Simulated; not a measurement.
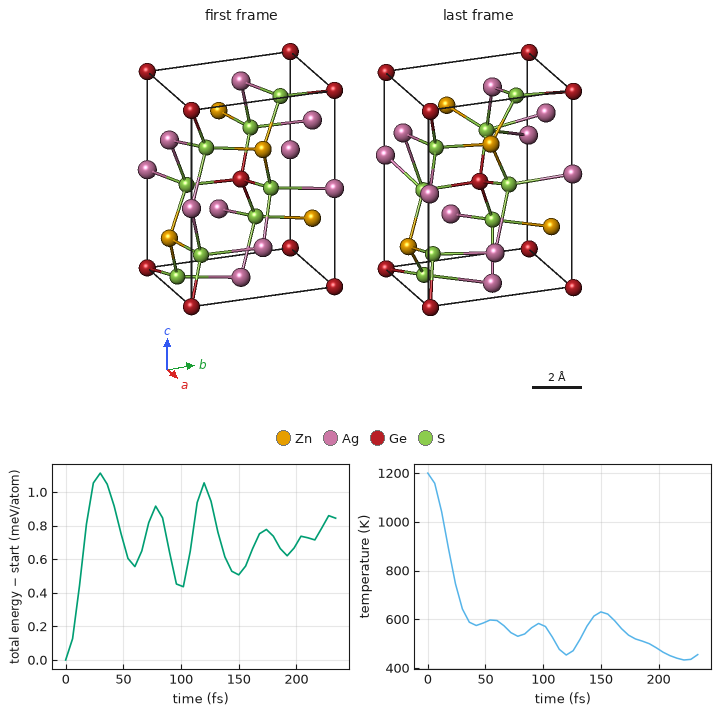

Molecular dynamics of a 16-atom cell of ZnAg₂GeS₄ (set up in I-4), 234 fs long. The picture is a ball-and-stick view of the simulation cell, seen slightly off an axis. Bonds to atoms that aren't drawn are left out.

Level of theory: DFT PBE, scalar-relativistic, plane waves, PAW. Set-up: plane-wave cutoff 420 eV; k-point mesh 2 × 2 × 2; Fermi-Dirac smearing 0.103 eV; volume 1.04 times that of the reference cell; constant energy (NVE); velocities drawn for 1200 K; time step 6 fs.

Check the integration.

Answer. The total energy stays between 0 and 1.1 meV per atom of its start. A straight-line fit has a slope that amounts to +0.11 meV per atom over 234 fs (0.1 % of the mean kinetic energy), and the ripple about it is 1.0 % of the kinetic energy's fluctuation. With a drift under 2 % and a ripple under 7 %, the integration is accurate. The time step of 6 fs is long for the fastest vibrations here (lightest element sulfur). Over the second half the temperature averages 513 K (spread ±64 K). The first frame carries almost no forces, so kinetic energy first flows into potential energy: the temperature drops from 1200 to 575 K within 42 fs, and without a thermostat its mean stays below the start. The potential energy still changes at the end, so equilibrium isn't shown. The potential energy in the second half lies on average 84.0 meV per atom above the first frame. The mean pressure there is −0.8 GPa.

The run took of the order of 5 core-minutes on a shared host.
